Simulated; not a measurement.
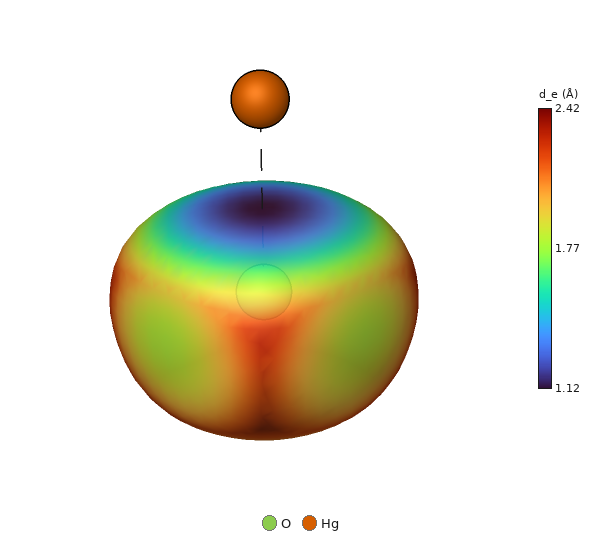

Hirshfeld surface computed for one O atom in Cs₂HgO₂ (I4/mmm), coloured by d_e. Dashed lines lead to the closest neighbours outside.

The surface is where the fragment's share of the procrystal density (the sum of the densities of spherically averaged neutral Hartree-Fock atoms) equals one half. d_i and d_e are the distances from the surface to the nearest nucleus inside and outside. From Rb on the atoms have core potentials, so only their outer electrons count.

Origin of the cell: a calculation's input that goes back to an entry of the Crystallography Open Database (an earlier step may have relaxed or displaced it).

```cif
data_structure
_symmetry_space_group_name_H-M 'P 1'
_symmetry_Int_Tables_number 1
_cell_length_a 4.3500
_cell_length_b 4.3500
_cell_length_c 14.5100
_cell_angle_alpha 90.000
_cell_angle_beta 90.000
_cell_angle_gamma 90.000
_cell_volume 274.57
loop_
_atom_site_label
_atom_site_type_symbol
_atom_site_fract_x
_atom_site_fract_y
_atom_site_fract_z
_atom_site_occupancy
Cs1 Cs 0.00000 0.00000 0.34300 1
Cs2 Cs 0.50000 0.50000 0.15700 1
Hg1 Hg 0.00000 0.00000 0.00000 1
O1 O 0.00000 0.00000 0.13600 1
O2 O 0.50000 0.50000 0.36400 1
Cs3 Cs 0.50000 0.50000 0.84300 1
Cs4 Cs 0.00000 0.00000 0.65700 1
Hg2 Hg 0.50000 0.50000 0.50000 1
O3 O 0.50000 0.50000 0.63600 1
O4 O 0.00000 0.00000 0.86400 1
```

Q: What is the shortest distance from the fragment to an atom outside it?

A: O–Hg, 1.97 Å.

Q: How is the surface shared among contacts (nearest atom inside ··· nearest atom outside)?

A: O···Cs 69 %, O···Hg 31 %. The surface faces 6 neighbours with more than 2 % of its area each: 5 Cs + 1 Hg.

Q: Give the size and shape of the surface.

A: It encloses about 9.6 Å³, has an area of about 22 Å² and a globularity of 0.98 (1 for a sphere).

Timing: the run behind this (5 atoms in its input, 3 SCF iterations) was stopped at its time limit after 18 s of wall time on one thread (processor not recorded). Launch command: `dft run input.yaml --threads 1 --pin off --max-ram 1228MiB --backend cpu --events-out ev --progress --plain --runs-dir out`. The program was a development build.
